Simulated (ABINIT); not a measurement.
## WS$_{2}$: oneshot calculation (part 1 of 2)

WS$_{2}$ (3 atoms in the cell), computed with Kohn-Sham DFT of a periodic cell, PBEsol, PseudoDojo NC SR PBEsol v0.4.1 standard (ABINIT 10.8.3).

The structure derives from an entry of the Crystallography Open Database. The run did not end well.

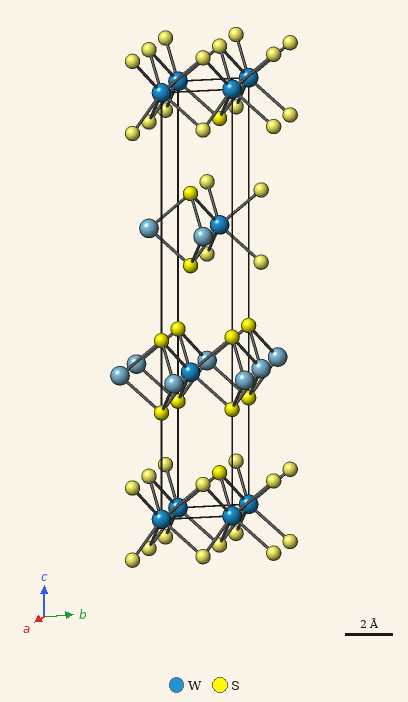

The structure (ball-and-stick view of the cell 3 times as large as that of the calculation, set on its symmetry axes, seen slightly off an axis; neighbours outside the cell are drawn fainter). Near neighbours in the crystal (not all of them lie inside the picture): W has 6 S at 2.39 to 2.42 Å; S has 3 W at 2.39 to 2.42 Å.

What the run reported:

```tsv
quantity	value
outcome	stopped at the time limit
space group (tolerance 0.01 Å)	R3m (160)
electrons treated	26
gap on the k-point mesh	0.98 eV
hardware	1 thread of Arm Neoverse V2, 112 GiB of memory available, shared host
```

Diagnosis:

The run was cut off by its time limit, so the output is incomplete. Points of doubt noted for this run: cutoff too low for stress.

The input:
```
# Datasets
ndtset 3

# Pseudopotentials
pp_dirpath "./"
pseudos "W.upf, S.upf"

# Structure
acell 3*1.0 Angstrom
rprim
     1.5790000000     0.9116360751     6.1633333333
    -1.5790000000     0.9116360751     6.1633333333
     0.0000000000    -1.8232721501     6.1633333333
ntypat 2
znucl 74 16
natom 3
typat 1 2 2
xred
            0.0            0.0            0.0
   0.5810000000   0.5810000000   0.5810000000
   0.7503000000   0.7503000000   0.7503000000

# Plane-wave basis
ecut 31.0

# k points
kptopt 1
ngkpt 6 6 6
nshiftk 1
shiftk 0.0 0.0 0.0
istwfk *1

# Exchange and correlation
ixc -116133

# Bands and occupations
occopt 1

# SCF cycle
nstep 80
diemac 6.0

# Output
iomode 3
prteig 0
prtebands 0

# Dataset 1: ground state
nband1 13
tolvrs1 1.0e-12
prtden1 1
prtwf1 0

# Dataset 2: empty bands at fixed density
iscf2 -2
getden2 1
nband2 25
nbdbuf2 4
tolwfr2 1.0e-12
nstep2 120
prtden2 0

# Dataset 3: self-energy
optdriver3 4
getwfk3 2
nband3 21
ecutsigx3 31.0
ecutwfn3 31.0
symsigma3 1
gwcalctyp3 15
ixc_sigma3 41
getden3 1
fftgw3 01
gw_qprange3 -17
```

Command:
```bash
abinit run.abi > log 2>&1
```

What the program printed:
```
.Version 10.8.3 of ABINIT
 DATASET    1 : space group R3 m (#160); Bravais hR (rhombohedral)
================================================================================
 Values of the parameters that define the memory need for DATASET  1.
     intxc =       0    ionmov =       0      iscf =       7    lmnmax =       8
     lnmax =       8     mgfft =      64  mpssoang =       4    mqgrid =    3001
     natom =       3  nloc_mem =       1    nspden =       1   nspinor =       1
    nsppol =       1      nsym =       6    n1xccc =    2501    ntypat =       2
    occopt =       1   xclevel =       2
       mpw =        2988          nfft =      262144          nkpt =          32
================================================================================
================================================================================

 DATASET    2 : space group R3 m (#160); Bravais hR (rhombohedral)
================================================================================
 Values of the parameters that define the memory need for DATASET  2.
     intxc =       0    ionmov =       0      iscf =      -2    lmnmax =       8
     lnmax =       8     mgfft =      64  mpssoang =       4    mqgrid =    3001
     natom =       3  nloc_mem =       1    nspden =       1   nspinor =       1
    nsppol =       1      nsym =       6    n1xccc =    2501    ntypat =       2
    occopt =       1   xclevel =       2
       mpw =        2988          nfft =      262144          nkpt =          32
================================================================================
================================================================================

 DATASET    3 : space group R3 m (#160); Bravais hR (rhombohedral)
================================================================================
 Values of the parameters that define the memory need for DATASET  3.
     intxc =       0    ionmov =       0      iscf =       7    lmnmax =       8
     lnmax =       8     mgfft =      64  mpssoang =       4    mqgrid =    3001
     natom =       3  nloc_mem =       1    nspden =       1   nspinor =       1
    nsppol =       1      nsym =       6    n1xccc =    2501    ntypat =       2
    occopt =       1   xclevel =       2
       mpw =        2988          nfft =      262144          nkpt =          32
================================================================================
================================================================================

--------------------------------------------------------------------------------
------------- Echo of variables that govern the present computation ------------
--------------------------------------------------------------------------------
 -outvars: echo values of preprocessed input variables --------
            acell      1.8897261259E+00  1.8897261259E+00  1.8897261259E+00 Bohr
              amu      1.83850000E+02  3.20660000E+01
           diemac      6.00000000E+00
             ecut      3.10000000E+01 Hartree
         ecutsigx1     0.00000000E+00 Hartree
         ecutsigx2     0.00000000E+00 Hartree
         ecutsigx3     3.10000000E+01 Hartree
          ecutwfn1     0.00000000E+00 Hartree
          ecutwfn2     0.00000000E+00 Hartree
          ecutwfn3     3.10000000E+01 Hartree
            fftgw1         21
            fftgw2         21
            fftgw3          1
           getden1          0
           getden2          1
           getden3          1
           getwfk1          0
           getwfk2          0
           getwfk3          2
        gwcalctyp1          0
        gwcalctyp2          0
        gwcalctyp3         15
       gw_qprange1          0
       gw_qprange2          0
       gw_qprange3        -17
             iscf1          7
             iscf2         -2
             iscf3          7
              ixc     -116133
        ixc_sigma1          1
        ixc_sigma2          1
        ixc_sigma3         41
           jdtset        1    2    3
                       outvar_i_n : Printing only first  50 k-points.
         kptrlatt        6    0    0      0    6    0      0    0    6
          kptrlen      3.58065306E+01
            natom           3
            nband1         13
            nband2         25
            nband3         21
          nbandhf          13
           nbdbuf1          0
           nbdbuf2          4
           nbdbuf3          0
           ndtset           3
            ngfft          64      64      64
             nkpt          32
           nkpthf         216
          npwsigx1          0
          npwsigx2          0
          npwsigx3       2963
            nstep1         80
            nstep2        120
            nstep3         80
             nsym           6
           ntypat           2
        optdriver1          0
        optdriver2          0
        optdriver3          4
           prtden1          1
           prtden2          0
           prtden3          1
        prtebands           0
           prteig           0
            prtwf1          0
            prtwf2          1
            prtwf3          1
            rprim      1.5790000000E+00  9.1163607510E-01  6.1633333333E+00
                      -1.5790000000E+00  9.1163607510E-01  6.1633333333E+00
                       0.0000000000E+00 -1.8232721501E+00  6.1633333333E+00
          spgroup         160
           tolvrs1     1.00000000E-12
           tolvrs2     0.00000000E+00
           tolvrs3     0.00000000E+00
           tolwfr1     0.00000000E+00
           tolwfr2     1.00000000E-12
           tolwfr3     0.00000000E+00
            typat      1  2  2
          usefock1          0
          usefock2          0
          usefock3          1
           xangst      0.0000000000E+00  0.0000000000E+00  0.0000000000E+00
                      -5.5134224817E-17  5.8099958856E-11  1.0742690000E+01
                       2.5393573261E-16  7.5029893182E-11  1.3873047000E+01
            xcart      0.0000000000E+00  0.0000000000E+00  0.0000000000E+00
                      -1.0418858507E-16  1.0979301016E-10  2.0300741955E+01
                       4.7986898822E-16  1.4178594937E-10  2.6216259362E+01
             xred      0.0000000000E+00  0.0000000000E+00  0.0000000000E+00
                       5.8100000000E-01  5.8100000000E-01  5.8100000000E-01
                       7.5030000000E-01  7.5030000000E-01  7.5030000000E-01
            znucl       74.00000   16.00000

================================================================================

 chkinp: Checking input parameters for consistency, jdtset=   1.

 chkinp: Checking input parameters for consistency, jdtset=   2.

 chkinp: Checking input parameters for consistency, jdtset=   3.

================================================================================
== DATASET  1 ==================================================================

--- !DatasetInfo
iteration_state: {dtset: 1, }
dimensions: {natom: 3, nkpt: 32, mband: 13, nsppol: 1, nspinor: 1, nspden: 1, mpw: 2988, }
cutoff_energies: {ecut:  31.0, pawecutdg:  -1.0, }
electrons: {nelect:   2.60000000E+01, charge:   0.00000000E+00, occopt:   1.00000000E+00, tsmear:   1.00000000E-02, }
meta: {optdriver: 0, ionmov: 0, optcell: 0, iscf: 7, paral_kgb: 0, }
...

 Real(R)+Recip(G) space primitive vectors, cartesian coordinates (Bohr,Bohr^-1):
 R(1)=  2.9838776  1.7227425 11.6470120  G(1)=  0.1675672  0.0967450  0.0286196
 R(2)= -2.9838776  1.7227425 11.6470120  G(2)= -0.1675672  0.0967450  0.0286196
 R(3)=  0.0000000 -3.4454850 11.6470120  G(3)=  0.0000000 -0.1934899  0.0286196
 Unit cell volume ucvol=  3.5922549E+02 bohr^3
 Angles (23,13,12)=  2.84426739E+01  2.84426739E+01  2.84426739E+01 degrees

 getcut: wavevector=  0.0000  0.0000  0.0000  ngfft=  64  64  64
         ecut(hartree)=     31.000   => boxcut(ratio)=   2.10245

--- Pseudopotential description ------------------------------------------------
- pspini: atom type   1  psp file is ./W.upf
  74.00000  14.00000  180301                  znucl, zion, pspdat
12 -116133 3 -1 1396                          pspcod,pspxc,lmax,lloc,mmax
     nproj     2     2     2     2

- pspini: atom type   2  psp file is ./S.upf
  16.00000   6.00000  180301                  znucl, zion, pspdat
12 -116133 2 -1 1146                          pspcod,pspxc,lmax,lloc,mmax
     nproj     2     2     2     0

   7.52712581E+02                                ecore*ucvol(ha*bohr**3)
--------------------------------------------------------------------------------

================================================================================

--- !BeginCycle
iteration_state: {dtset: 1, }
solver: {iscf: 7, nstep: 80, nline: 4, wfoptalg: 0, }
tolerances: {tolvrs: 1.00E-12, }
...

     iter   Etot(hartree)      deltaE(h)  residm     vres2
 ETOT  1  -97.828548413658    -9.783E+01 9.151E-02 5.389E+02
 ETOT  2  -97.791436435868     3.711E-02 5.122E-03 6.890E+03
 ETOT  3  -97.956717169523    -1.653E-01 8.759E-04 2.073E+02
 ETOT  4  -97.963747112038    -7.030E-03 1.610E-04 3.128E+01
 ETOT  5  -97.964320136259    -5.730E-04 9.727E-06 2.027E+00
 ETOT  6  -97.964357988233    -3.785E-05 1.490E-06 2.104E-01
 ETOT  7  -97.964362548800    -4.561E-06 4.227E-07 2.816E-02
 ETOT  8  -97.964363076820    -5.280E-07 6.147E-08 2.157E-03
 ETOT  9  -97.964363120960    -4.414E-08 1.071E-08 3.293E-05
 ETOT 10  -97.964363123358    -2.398E-09 3.521E-09 4.142E-06
 ETOT 11  -97.964363123675    -3.172E-10 5.616E-10 2.704E-07
 ETOT 12  -97.964363123719    -4.435E-11 1.912E-10 4.564E-09
 ETOT 13  -97.964363123728    -9.322E-12 3.253E-11 4.121E-09
 ETOT 14  -97.964363123726     2.174E-12 1.009E-11 4.995E-10
 ETOT 15  -97.964363123729    -2.345E-12 1.909E-12 4.745E-11
 ETOT 16  -97.964363123729    -9.948E-14 5.425E-13 4.879E-12
 ETOT 17  -97.964363123730    -1.123E-12 1.109E-13 5.765E-13

 At SCF step   17       vres2   =  5.77E-13 < tolvrs=  1.00E-12 =>converged.

 Cartesian components of stress tensor (hartree/bohr^3)
  sigma(1 1)=  3.44226240E-05  sigma(3 2)= -3.17342089E-14
  sigma(2 2)=  3.44226238E-05  sigma(3 1)=  0.00000000E+00
  sigma(3 3)= -1.40356638E-06  sigma(2 1)=  0.00000000E+00
```
